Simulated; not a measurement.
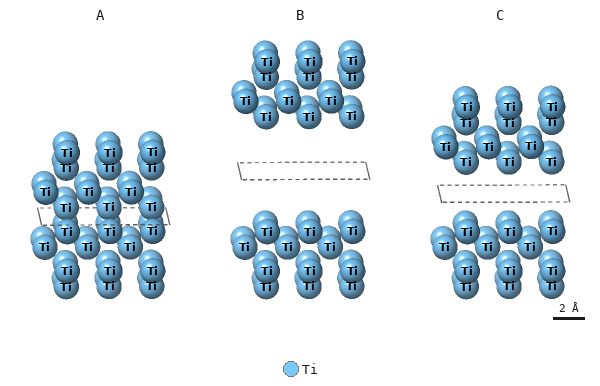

Energy scan for a crystal of Ti (P6/mmm), in which the crystal is pulled apart rigidly along the normal of the (1 0 0) plane of the conventional cell, at a cut between a plane of Ti below and one of Ti above, 1.30 Å apart. One cut stands in each cell, which starts 15.6 Å high; nothing is relaxed, and the dashed outline marks the cut. A spheres-only model of the layers on both sides of the cut, seen from the side, nearly along the cut plane.

These are results of DFT PBEsol, scalar-relativistic, plane waves, PAW, not measurements. (plane-wave cutoff 420 eV; k-point mesh 10 × 17 × 3; occupations gaussian; smearing width 0.15 eV; no spin polarisation). Energies (free energies at the smearing named) are counted from the relaxed crystal.

### Rank the frames from lowest to highest energy.

Lowest first: A (the opening 0.00 Å, 0.000 J/m²), C (the opening 3.00 Å, 4.471 J/m²), B (the opening 6.00 Å, 4.915 J/m²). Over the whole scan: at the widest opening, 6.00 Å, the energy has risen by 4.915 J/m², where the curve has levelled off: this is the ideal work of separation, the sum of the two unrelaxed surface energies of a slab 15.6 Å thick. The steepest rise lies between 0.50 Å and 1.00 Å, with a mean traction of about 22 GPa. Pressing the cut together by 0.30 Å costs 0.444 J/m².

Timing: 10 of the runs behind this (PBEsol single point; inputs of 12 atoms) needed 61 to 98 s of wall time each (median 74 s), on 2 threads of Arm Neoverse V1. Launch command: `dft run input.yaml --threads 2 --pin off --max-ram 5120MiB --backend cpu --events-out ev --progress --plain --runs-dir out`. The hosts were shared with other jobs. The program was a development build.
